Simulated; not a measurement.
# VN (slab): what the fields show

Input file:

```
crystal:
  lattice:
    - [2.6213629609, 0.0, 0.0]
    - [0.0, 2.7103489753, 0.0]
    - [0.0, 0.0, 25.1713346182]
  atoms:
    - { symbol: "N", position: [0.5, 0.0, 0.2979579793] }
    - { symbol: V, position: [0.0, 0.5, 0.3290413671] }
    - { symbol: "N", position: [0.5, 0.5, 0.3912081427] }
    - { symbol: V, position: [0.0, 0.0, 0.4222915305] }
    - { symbol: "N", position: [0.5, 0.0, 0.4844583061] }
    - { symbol: V, position: [0.0, 0.5, 0.5155416939] }
    - { symbol: "N", position: [0.5, 0.5, 0.5777084695] }
    - { symbol: V, position: [0.0, 0.0, 0.6087918573] }
    - { symbol: "N", position: [0.5, 0.0, 0.6709586329] }
    - { symbol: V, position: [0.0, 0.5, 0.7020420207] }
basis:
  ecutwfc: 420
kpoints:
  mp_grid: { grid: [13, 13, 1] }
hamiltonian:
  xc: pbesol
scf:
  occupations: { method: gaussian, width: 0.1 }
output:
  forces: true
  eigenvalues: true
  write_density: true
  write_potential: true
  elf: true
  volumetric_format: npy
relax:
  adjacent_minimum: "off"
  f_tol: 0.02
  max_steps: 60
efield:
  axis: 3
  dipole_correction: true
  ramp_width: 0.04
```

Command:

```sh
dft run input.yaml --threads 1 --pin off --max-ram 2560MiB --backend cpu --events-out ev --progress --plain --runs-dir out
```

The fields are those of the relaxed geometry.

Computed without spin polarisation.

Computed with DFT PBEsol, scalar-relativistic, plane waves, PAW.

Core electrons are frozen (PAW), and the valence fields are smoothed inside the atomic spheres.

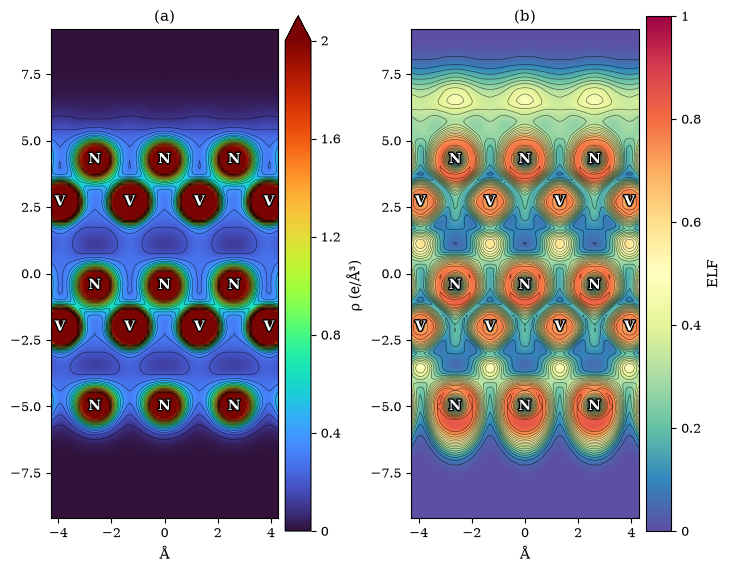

Figure 1. (a) valence pseudo-density; (b) ELF on the (010) plane of the calculation cell, a cut from vacuum to vacuum.

Question: Describe what can be read from this map.

Answer: Atoms in the plane: N and V.
V–V (2.62 Å): ρ is about 0.3 e/Å³ halfway; the ELF is about 0.20 at the midpoint: no shared electron pair shows on this line.
V–N (2.05 Å): the density is about 0.61 e/Å³ at the midpoint; the ELF peaks at about 0.80 in the valence shell of N, 0.7 Å from its nucleus, and is about 0.25 at the midpoint (no shared electron pair shows on this line).
V–N (2.07 Å): the density is about 0.58 e/Å³ at the midpoint; the ELF peaks at about 0.80 in the valence shell of N, 0.6 Å from its nucleus, and is about 0.20 at the midpoint; no shared electron pair shows on this line.
The density dies away to nearly zero in the vacuum.
The features right at V lie inside the PAW spheres, where the map follows smoothed inner orbitals and isn't to be read closely.

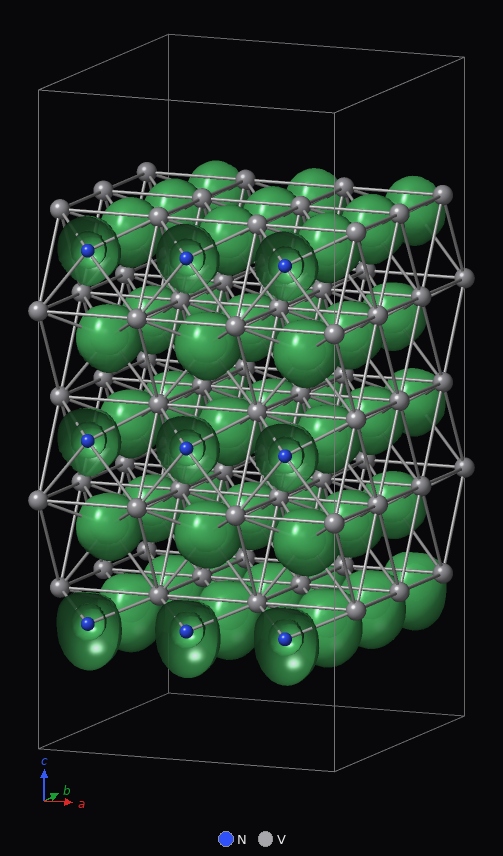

Figure 2. Isosurface of the ELF at 0.7 (green), seen slightly off an axis. Core shells and regions of very low density are left out. Sticks mark near contacts.

Question: What do the ELF domains correspond to?

Answer: The surface consists of five regions wrapped around N (the valence shell of each), counted in one cell of 10 atoms. Counts are for one cell; the picture repeats the cell along the surface. Along the contacts the grid gives the following. V–N (1.97 Å): the ELF peaks at about 0.80 in the valence shell of N, 0.6 Å from its nucleus, and is about 0.25 at the midpoint: no localised pair shows between them.

Question: Does the calculation make it a metal, or give it a gap?

Answer: It has no gap at the Fermi level at this level of theory.

Time and hardware: the PBEsol relaxation behind this (10 atoms in its input) took 12 min (wall time) on one thread of Intel Xeon at 2.5 GHz (Skylake/Cascade Lake), with a peak memory of 0.65 GiB. The host was shared, so the time is rough. The program was a development build.
